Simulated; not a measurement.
# Ti$_{4}$O$_{5}$: what the electrons do

Space group I4/m; the calculation finds a residual pressure of about 3 GPa at this fixed cell. It comes out metallic at this level (no spin, no Hubbard term), which in such compounds can be an artefact. The cell comes from a database of computed structures, not from a measurement.

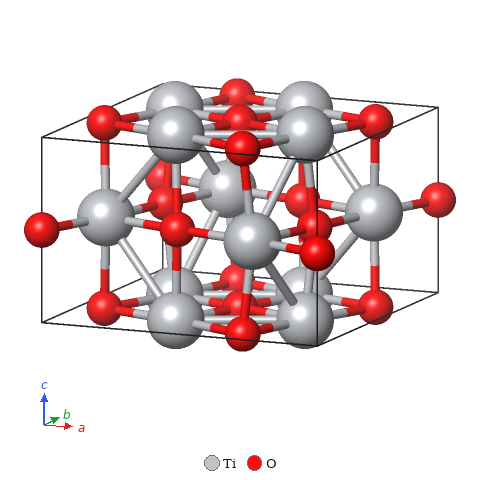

The conventional cell.

Input file:

```
crystal:
  lattice:
    - [0.0, 0.0, 4.1505709582]
    - [-3.3061679222, 3.3061679222, 2.0752854791]
    - [-3.3061679222, -3.3061679222, 2.0752854791]
  atoms:
    - { symbol: Ti, position: [0.21654752, 0.39215, 0.17475497] }
    - { symbol: Ti, position: [0.39130248, 0.82524504, 0.39215] }
    - { symbol: Ti, position: [0.60869752, 0.17475496, 0.60785] }
    - { symbol: Ti, position: [0.78345248, 0.60785, 0.82524503] }
    - { symbol: O, position: [0.31074964, 0.5981205, 0.78038022] }
    - { symbol: O, position: [0.09112985, 0.21961979, 0.59812051] }
    - { symbol: O, position: [0.90887014, 0.78038022, 0.40187949] }
    - { symbol: O, position: [0.68925036, 0.40187949, 0.21961978] }
    - { symbol: O, position: [0.5, 0.0, 0.0] }
basis:
  ecutwfc: 500
  fft_grid_basis: typed
kpoints:
  mp_grid: { grid: [8, 8, 8] }
hamiltonian:
  xc: pbe
scf:
  occupations: { method: gaussian, width: 0.05 }
output:
  forces: true
  stress: true
  eigenvalues: true
  bader: true
  write_density: true
  volumetric_format: npy
  elf: true
```

Launched as:

```sh
dft run input.yaml --threads 2 --pin off --max-ram 4096MiB --backend cpu --events-out ev --progress --plain --runs-dir out
```

The picture shows the conventional cell (a = 6.61 Å, b = 6.61 Å, c = 4.15 Å, α = 90.00°, β = 90.00°, γ = 90.00°).

All numbers below come from DFT PBE, scalar-relativistic, plane waves, PAW.

Core electrons are frozen (PAW), so the maps are meaningful between the atoms, not at the nuclei.

### 1. Bonding charge

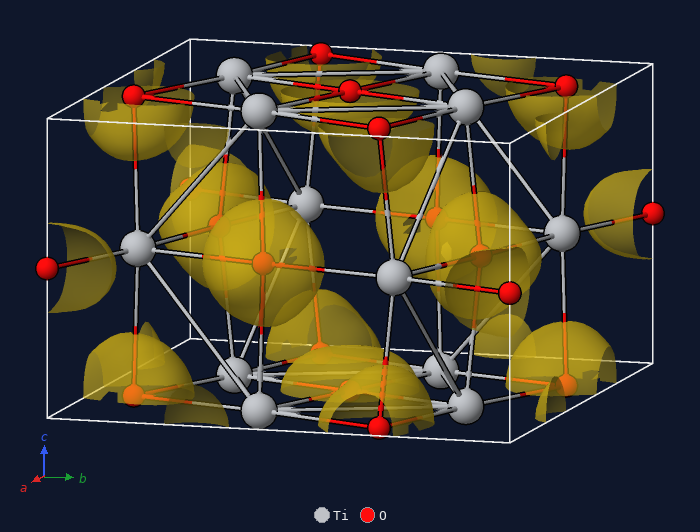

Density of the crystal less the sum of free-atom densities: yellow surfaces at +0.08, none at −0.08 e/Å³, in the conventional cell seen slightly off an axis (the regions close to the nuclei are left out). Cores are masked to 1.0 Å (Ti) and 0.6 Å (O).

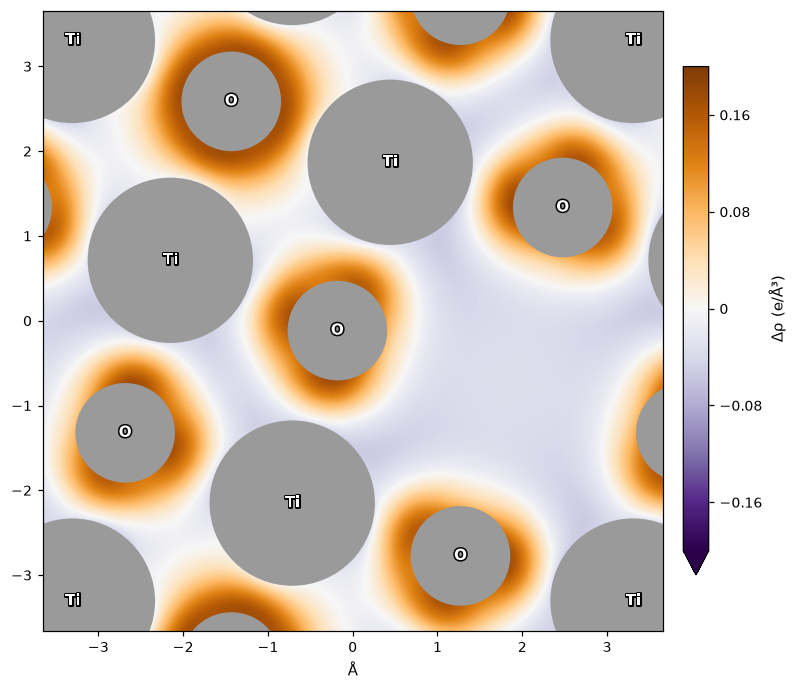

Also shown: a map on the (001) plane of the conventional cell, with grey discs over the atomic cores.

Question: Describe the bonding charge.

Answer: O–Ti (2.01 Å): Δρ is +0.03 e/Å³ at the midpoint (inside or at the edge of a masked core, so read it with care).
Ti–Ti (2.83 Å): Δρ is about zero at the midpoint.
Over the whole cell, outside the masked cores, the largest gain lies at the edge of the masked core of O, and the largest loss lies at the edge of the masked core of Ti.
The rearranged charge, half the integral of |Δρ|, is about 0.22 e an atom.
Bader charges: Ti +1.71 and O −1.36 e.

### 2. One group of states

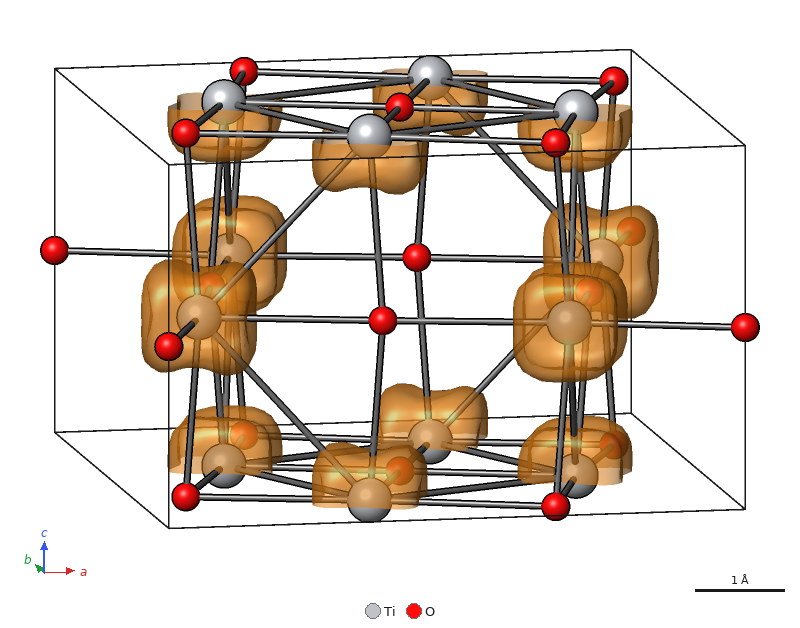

Density of the Kohn–Sham states from −1.2 to 0.0 eV about the Fermi level (the filled states just under the Fermi level), scaled to one electron a cell: orange surface at 0.04 1/Å³, in the conventional cell seen slightly off an axis.

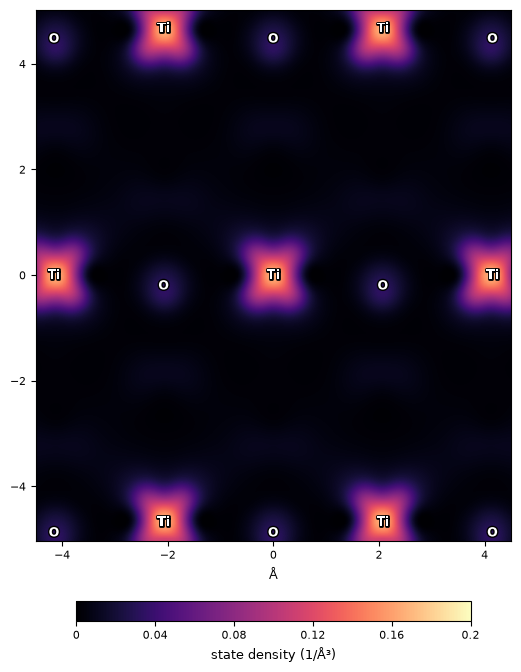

The same field as a map on the (11̄0) plane of the conventional cell.

Question: Describe these states.

Answer: Löwdin projections on the PAW files' atomic orbitals give Ti 3d (90 %) and O 2p (10 %).
- In space (atomic cells sized by Bader volumes) the density divides as Ti about 70 % and O about 30 %.
- It nearly vanishes midway along the shortest O–Ti contact.

### 3. Change of volume

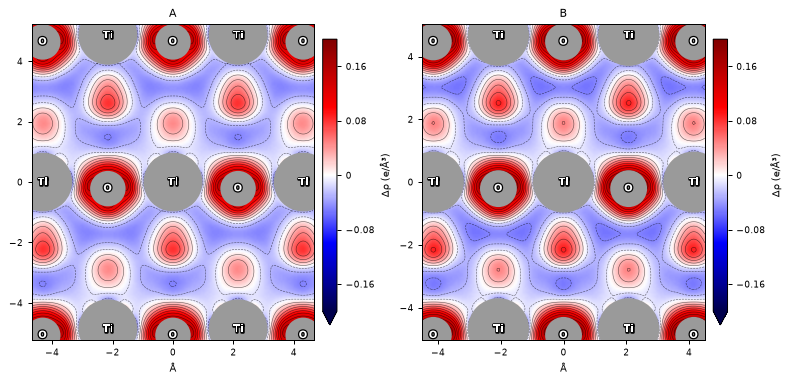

Ti$_{4}$O$_{5}$: deformation density on the (11̄0) plane of the conventional cell at two volumes, with the same fractional coordinates and one colour scale. Grey discs cover the cores.

Question: Which panel is the larger cell, by how much, and what changes?

Answer: A is the larger cell: A has 112 % of the volume of B.
The pressure is 3 GPa in B and −18 GPa in A.
Bader charges in B: Ti +1.71 and O −1.36 e; in A: Ti +1.72 and O −1.37 e.
The rearranged charge is 0.22 e an atom in B and 0.23 e in A.
The scaled cell isn't relaxed: forces reach 0.4 eV/Å.

### 4. Doping

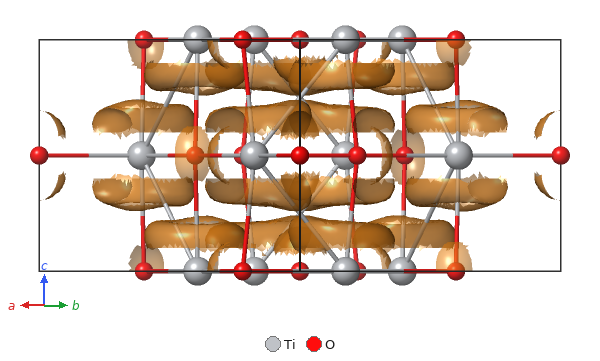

*Where the hole sits when 0.5 electron is taken from the 9-atom cell of the calculation (uniform compensating background, atoms fixed); the change of density for each carrier, counted positive where the carrier is: orange surfaces at +0.015, none at −0.015 1/Å³, in the conventional cell seen along [110] (the regions close to the nuclei are left out). Cores are masked to 1.0 Å (Ti) and 0.6 Å (O).*

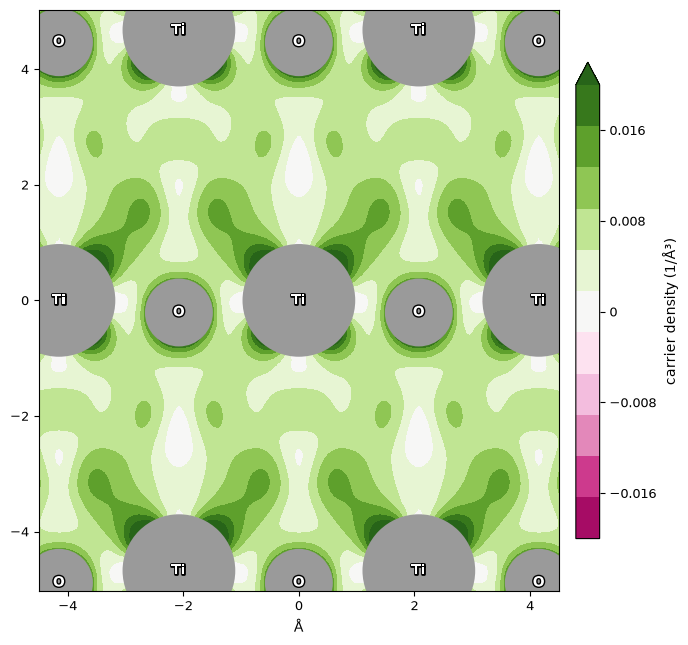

Also shown: a map on the (110) plane of the conventional cell, with grey discs over the atomic cores.

Question: Describe the change of density.

Answer: Summed over atomic cells sized by the Bader volumes, the hole divides as Ti about 50 % and O about 50 %; the most favoured element is Ti, which fills 35 % of the volume.
- Over the whole cell, outside the cores, it is densest at the edge of the masked cores of Ti and O.
- The counter-flow of charge adds up to under 0.1 e for each carrier.
- These are shares of the net change, screening included; the states that take the carrier can be more concentrated.

### 5. Moving an atom

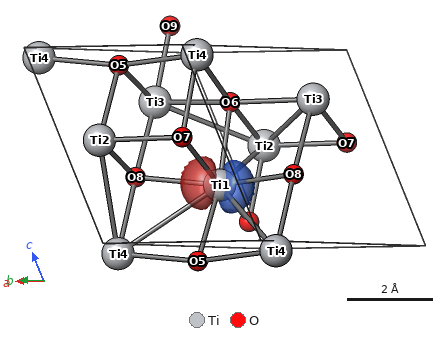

Ti$_{4}$O$_{5}$: one atom of the 9-atom cell (and its periodic copies) was moved a little. Density after less density before, blue at +0.5 and red at −0.5 e/Å³, seen at an oblique angle; cell a = 4.15 Å, b = 5.12 Å, c = 5.12 Å, α = 80.53°, β = 66.07°, γ = 66.07°. The lobes lie largely inside the PAW sphere, where the density is a smoothed one.

Question: Find the displaced atom and its direction.

Answer: Ti1 moved towards the blue lobe, to the right in the picture. In the run the shift was 0.10 Å roughly along [−1 −1 0] in the axes of the cell drawn.

Question: How much does the computed force on the atom change?

Answer: The force on it changes by 1.19 eV/Å along the move, against it: a stiffness of about 12 eV/Å² for this sublattice shift.

### 6. Another level of theory

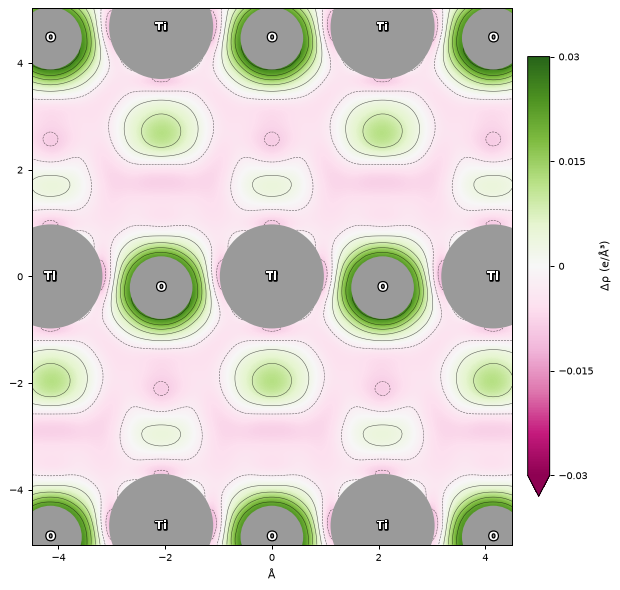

Ti$_{4}$O$_{5}$: difference of two self-consistent densities at the same geometry, ρ(r2SCAN) − ρ(PBE), on the (11̄0) plane of the conventional cell. Grey discs cover the cores, where the PAW densities can't be compared. Cores are masked to 1.0 Å (Ti) and 0.6 Å (O).

Both runs: unnamed code, scalar-relativistic, plane waves and PAW, same cutoff, k-points and PAW files (made with PBE).

Question: How does the change of level move the electrons?

Answer: Against PBE, and outside the masked cores, the largest gain lies at the edge of the masked core of O, and the largest loss lies at the edge of the masked core of Ti.
Bader charges are Ti +1.71 and O −1.36 e with PBE and Ti +1.78 and O −1.42 e with r2SCAN.
At this volume the pressure is 3 GPa with PBE and −2 GPa with r2SCAN.

### 7. Putting it together

Charge passes from Ti (Pauling electronegativity 1.54) to O (3.44), the direction that the scale predicts; the Bader charges fall short of whole formal charges, as they usually do. The two pressures give a mean stiffness −ΔP/Δln V of about 184 GPa over this range, with the atoms held at their fractional positions.

Run times: 84 s (base cell), 44 s (state densities), 91 s (scaled cell), 79 s (hole), 3.2 min (moved atom) and 110 s (r2SCAN), on 2 threads of Arm Neoverse N1, on a shared host.
